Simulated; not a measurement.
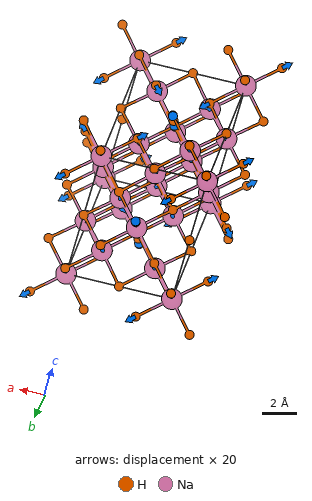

This is a relaxation of a defect cell of composition Na₁₅H₁₇ (cell charge +1). The starting structure is drawn; blue arrows show the displacements, 20 times their true length.

The picture is a ball-and-stick view of the cell of the calculation, seen from a free direction.

Case: H on a Na site (a), charge +1, atoms relaxed at the host's cell.

Method: DFT PBE, scalar-relativistic, plane waves, PAW. Settings: plane-wave cutoff 420 eV; k-point mesh 2 × 2 × 2; occupations gaussian; smearing width 0.01 eV; mesh shifted by (0.5, 0.5, 0.5); collinear spin; atoms relaxed in a fixed cell; force threshold 0.025 eV/Å; at most 45 steps.

Atoms of which element are displaced furthest, and by how much?

Hydrogen: up to 0.037 Å, against 0.011 Å for sodium.

What happened in the run?

The largest moves, 0.037 Å, are those of H atoms. By element the largest moves are H 0.037 Å, Na 0.011 Å. The lattice vectors keep their values. Among the contacts that change: H–Na 2.421 → 2.459 Å, H–Na 2.377 → 2.369 Å, H–Na 2.455 → 2.462 Å. After 1 geometry step the energy has fallen by 6.1 meV per cell of the calculation. Largest force component: 0.04 eV/Å at the start, 0.015 eV/Å at the end. The program noted that the starting moments weren't kept.

Limits of the set-up: the k-point mesh may be coarse for a cell with partly filled bands; the periodic images lie only 8.4 Å apart, so the values are limited by the cell's size; the cell is charged, on a uniform background, and energies carry no finite-size correction.

Cost: the PBE relaxation behind this (32 atoms in its input) took 16 s of wall time on 4 threads of Arm Neoverse V1, with a peak memory of 1.1 GiB. The command was `dft run input.yaml --threads 4 --pin off --max-ram 6144MiB --backend cpu --events-out ev --progress --plain --runs-dir out`. The machine was shared, and the program was a development build.
